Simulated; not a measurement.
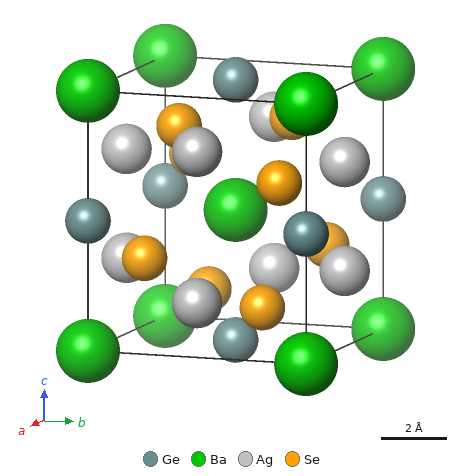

View slightly off an axis, drawn as a spheres-only model. One conventional unit cell is framed, with atoms on its boundary repeated.

Cell constants: a = 7.02 Å, b = 7.22 Å, c = 8.21 Å, α = 90.00°, β = 90.00°, γ = 90.00°.

The composition is BaAg2GeSe4.

### Which of the Bravais lattices applies?

Body-centred orthorhombic.

### Identify the space group.

I222 (No. 23), with Ge on 2c, Ba on 2a, Ag on 4j and Se on 8k.

The structure is a structure as deposited in the Crystallography Open Database, scaled to 98.4 % of the listed volume; no relaxation was done. An electronic-structure calculation with the program was run on it.

The run behind this (8 atoms in its input) took 2.6 min of wall time on one thread (processor not recorded). The program was a development build.
